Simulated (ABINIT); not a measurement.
**Optical-spectrum calculation, with input and output: HfB (part 1 of 2)**

The run: optical-spectrum calculation of HfB (2 atoms in the cell). Method and program: Kohn-Sham DFT of a periodic cell, PBEsol, PseudoDojo NC SR PBEsol v0.4.1 standard, no spin polarisation (ABINIT 10.8.3).

The structure derives from an entry of the Crystallography Open Database.

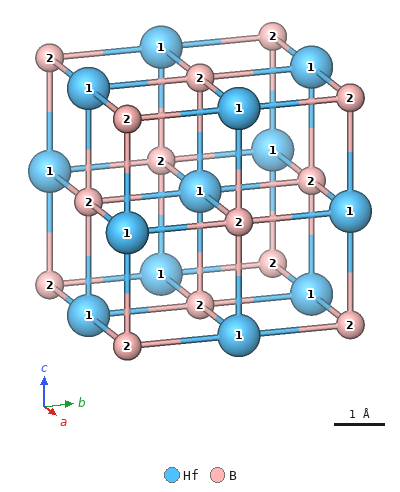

The structure as given in the input (ball-and-stick view of the cell 4 times as large as that of the calculation, set on its symmetry axes, seen slightly off an axis; atoms are numbered from 1 in the order of the input). An atom can appear more than once, as a periodic image. Near neighbours in the periodic cell (some may lie outside the picture): Hf has 6 B at 2.40 Å; B has 6 Hf at 2.40 Å.

Key numbers

| quantity | value |
| --- | --- |
| outcome | converged |
| space group (tolerance 0.01 Å) | Fm-3m (225) |
| electrons treated | 15 |
| free energy | −1614.9728 eV |
| Fermi energy | 9.460 eV |
| pressure | −0.12 GPa |
| largest force (length of the vector) | under 0.001 eV/Å |
| hardware | 1 thread of Intel Xeon @ 2.50GHz (Skylake/Cascade Lake), 32 GiB of memory available, shared host |
| wall time | 2.3 min |
| peak memory | 0.79 GiB |

Remarks

Points of doubt noted for this run: no intraband term. Spin–orbit coupling is left out, which matters for Hf.

Input file
```
ndtset 3

pp_dirpath "./"
pseudos "Hf.upf, B.upf"

acell 3.3905073658 3.3905073658 3.3905073658 Angstrom
rprim
     0.0000000000     0.7071067812     0.7071067812
     0.7071067812     0.0000000000     0.7071067812
     0.7071067812     0.7071067812     0.0000000000
ntypat 2
znucl 72 5
natom 2
typat 1 2
chkprim 0
chksymtnons 0
tolsym 1.0e-6
xred
            1/2            1/2            1/2
            0.0            0.0            0.0

ecut 38.0
ecutsm 0.5

ngkpt 6 6 6
nshiftk 4
shiftk
     0.5000000000     0.5000000000     0.5000000000
     0.5000000000     0.0000000000     0.0000000000
     0.0000000000     0.5000000000     0.0000000000
     0.0000000000     0.0000000000     0.5000000000
istwfk *1

ixc -116133

occopt 3
tsmear 0.00183747

nstep 80

iomode 3
prteig 0
prtebands 0

nband1 12
tolvrs1 1.0e-12
prtden1 1
prtwf1 0
kptopt1 1

iscf2 -3
getden2 1
nband2 24
nbdbuf2 4
tolwfr2 1.0e-12
nstep2 120
prtden2 0
kptopt2 1

optdriver3 8
wfk_task3 "wfk_optics_fullbz"
getwfk3 2
nband3 20
kptopt3 1
prtevk3 1
inclvkb3 2
```

File optic.abi
```
&FILES
 ddkfile_1 = 'runo_DS3_1_EVK.nc',
 ddkfile_2 = 'runo_DS3_2_EVK.nc',
 ddkfile_3 = 'runo_DS3_3_EVK.nc',
 wfkfile = 'runo_DS3_WFK.nc'
/
&PARAMETERS
 broadening = 0.005512,
 domega = 0.002,
 maxomega = 0.8,
 scissor = 0.000000,
 tolerance = 0.002
/
&COMPUTATIONS
 num_lin_comp = 1,
 lin_comp = 11,
 num_nonlin_comp = 0
/
```

Run as:
```bash
abinit run.abi > log 2>&1
optic optic.abi > optic.log 2>&1
```

Log
```
.Version 10.8.3 of ABINIT
 DATASET    1 : space group Fm -3 m (#225); Bravais cF (face-center cubic)
================================================================================
 Values of the parameters that define the memory need for DATASET  1.
     intxc =       0    ionmov =       0      iscf =       7    lmnmax =       8
     lnmax =       8     mgfft =      36  mpssoang =       4    mqgrid =    3001
     natom =       2  nloc_mem =       1    nspden =       1   nspinor =       1
    nsppol =       1      nsym =      48    n1xccc =    2501    ntypat =       2
    occopt =       3   xclevel =       2
       mpw =        2098          nfft =       46656          nkpt =          28
================================================================================
================================================================================

 DATASET    2 : space group Fm -3 m (#225); Bravais cF (face-center cubic)
================================================================================
 Values of the parameters that define the memory need for DATASET  2.
     intxc =       0    ionmov =       0      iscf =      -3    lmnmax =       8
     lnmax =       8     mgfft =      36  mpssoang =       4    mqgrid =    3001
     natom =       2  nloc_mem =       1    nspden =       1   nspinor =       1
    nsppol =       1      nsym =      48    n1xccc =    2501    ntypat =       2
    occopt =       3   xclevel =       2
       mpw =        2098          nfft =       46656          nkpt =          28
================================================================================
================================================================================

 DATASET    3 : space group Fm -3 m (#225); Bravais cF (face-center cubic)
================================================================================
 Values of the parameters that define the memory need for DATASET  3.
     intxc =       0    ionmov =       0      iscf =       7    lmnmax =       8
     lnmax =       8     mgfft =      36  mpssoang =       4    mqgrid =    3001
     natom =       2  nloc_mem =       1    nspden =       1   nspinor =       1
    nsppol =       1      nsym =      48    n1xccc =    2501    ntypat =       2
    occopt =       3   xclevel =       2
       mpw =        2098          nfft =       46656          nkpt =          28
================================================================================
================================================================================

--------------------------------------------------------------------------------
------------- Echo of variables that govern the present computation ------------
--------------------------------------------------------------------------------
 -outvars: echo values of preprocessed input variables --------
            acell      6.4071303492E+00  6.4071303492E+00  6.4071303492E+00 Bohr
              amu      1.78490000E+02  1.08110000E+01
          chkprim           0
      chksymtnons           0
             ecut      3.80000000E+01 Hartree
           ecutsm      5.00000000E-01 Hartree
           getden1          0
           getden2          1
           getden3          0
           getwfk1          0
           getwfk2          0
           getwfk3          2
             iscf1          7
             iscf2         -3
             iscf3          7
              ixc     -116133
           jdtset        1    2    3
         kptrlatt        6   -6    6     -6    6    6     -6   -6    6
          kptrlen      5.43663038E+01
            natom           2
            nband1         12
            nband2         24
            nband3         20
           nbdbuf1          0
           nbdbuf2          4
           nbdbuf3          0
           ndtset           3
            ngfft          36      36      36
             nkpt          28
            nstep1         80
            nstep2        120
            nstep3         80
             nsym          48
           ntypat           2
           occopt           3
        optdriver1          0
        optdriver2          0
        optdriver3          8
           prtden1          1
           prtden2          0
           prtden3          1
        prtebands           0
           prteig           0
           prtevk1          0
           prtevk2          0
           prtevk3          1
            prtwf1          0
            prtwf2          1
            prtwf3          1
            rprim      0.0000000000E+00  7.0710678120E-01  7.0710678120E-01
                       7.0710678120E-01  0.0000000000E+00  7.0710678120E-01
                       7.0710678120E-01  7.0710678120E-01  0.0000000000E+00
           shiftk      5.00000000E-01  5.00000000E-01  5.00000000E-01
          spgroup         225
           tolsym      1.00000000E-06
           tolvrs1     1.00000000E-12
           tolvrs2     0.00000000E+00
           tolvrs3     0.00000000E+00
           tolwfr1     0.00000000E+00
           tolwfr2     1.00000000E-12
           tolwfr3     0.00000000E+00
           tsmear      1.83747000E-03 Hartree
            typat      1  2
         wfk_task1          0
         wfk_task2          0
         wfk_task3          7
           xangst      2.3974507501E+00  2.3974507501E+00  2.3974507501E+00
                       0.0000000000E+00  0.0000000000E+00  0.0000000000E+00
            xcart      4.5305253180E+00  4.5305253180E+00  4.5305253180E+00
                       0.0000000000E+00  0.0000000000E+00  0.0000000000E+00
             xred      5.0000000000E-01  5.0000000000E-01  5.0000000000E-01
                       0.0000000000E+00  0.0000000000E+00  0.0000000000E+00
            znucl       72.00000    5.00000

================================================================================

 chkinp: Checking input parameters for consistency, jdtset=   1.

 chkinp: Checking input parameters for consistency, jdtset=   2.

 chkinp: Checking input parameters for consistency, jdtset=   3.

================================================================================
== DATASET  1 ==================================================================

--- !DatasetInfo
iteration_state: {dtset: 1, }
dimensions: {natom: 2, nkpt: 28, mband: 12, nsppol: 1, nspinor: 1, nspden: 1, mpw: 2098, }
cutoff_energies: {ecut:  38.0, pawecutdg:  -1.0, }
electrons: {nelect:   1.50000000E+01, charge:   0.00000000E+00, occopt:   3.00000000E+00, tsmear:   1.83747000E-03, }
meta: {optdriver: 0, ionmov: 0, optcell: 0, iscf: 7, paral_kgb: 0, }
...

 Real(R)+Recip(G) space primitive vectors, cartesian coordinates (Bohr,Bohr^-1):
 R(1)=  0.0000000  4.5305253  4.5305253  G(1)= -0.1103625  0.1103625  0.1103625
 R(2)=  4.5305253  0.0000000  4.5305253  G(2)=  0.1103625 -0.1103625  0.1103625
 R(3)=  4.5305253  4.5305253  0.0000000  G(3)=  0.1103625  0.1103625 -0.1103625
 Unit cell volume ucvol=  1.8598404E+02 bohr^3
 Angles (23,13,12)=  6.00000000E+01  6.00000000E+01  6.00000000E+01 degrees

 getcut: wavevector=  0.0000  0.0000  0.0000  ngfft=  36  36  36
         ecut(hartree)=     38.000   => boxcut(ratio)=   2.02480

--- Pseudopotential description ------------------------------------------------
- pspini: atom type   1  psp file is ./Hf.upf
  72.00000  12.00000  180301                  znucl, zion, pspdat
12 -116133 3 -1 1656                          pspcod,pspxc,lmax,lloc,mmax
     nproj     2     2     2     2

- pspini: atom type   2  psp file is ./B.upf
   5.00000   3.00000  180301                  znucl, zion, pspdat
12 -116133 1 -1 1534                          pspcod,pspxc,lmax,lloc,mmax
     nproj     2     2     0     0

   3.77885290E+02                                ecore*ucvol(ha*bohr**3)
--------------------------------------------------------------------------------

================================================================================

--- !BeginCycle
iteration_state: {dtset: 1, }
solver: {iscf: 7, nstep: 80, nline: 4, wfoptalg: 0, }
tolerances: {tolvrs: 1.00E-12, }
...

     iter   Etot(hartree)      deltaE(h)  residm     vres2
 ETOT  1  -59.279827242017    -5.928E+01 1.007E-01 2.603E+02
 ETOT  2  -59.334403285642    -5.458E-02 2.113E-02 8.711E+01
 ETOT  3  -59.349147690686    -1.474E-02 2.973E-03 2.881E-02
 ETOT  4  -59.349157281753    -9.591E-06 8.153E-04 6.158E-04
 ETOT  5  -59.349157365089    -8.334E-08 2.629E-04 4.293E-05
 ETOT  6  -59.349157372482    -7.392E-09 4.499E-04 1.877E-07
 ETOT  7  -59.349157372515    -3.327E-11 1.112E-04 4.747E-09
 ETOT  8  -59.349157372517    -2.061E-12 4.308E-04 1.546E-11
 ETOT  9  -59.349157372517     1.847E-13 9.056E-05 8.324E-13

 At SCF step    9       vres2   =  8.32E-13 < tolvrs=  1.00E-12 =>converged.

 Cartesian components of stress tensor (hartree/bohr^3)
  sigma(1 1)=  3.94982322E-06  sigma(3 2)=  0.00000000E+00
  sigma(2 2)=  3.94982322E-06  sigma(3 1)=  0.00000000E+00
  sigma(3 3)=  3.94982322E-06  sigma(2 1)=  0.00000000E+00
```
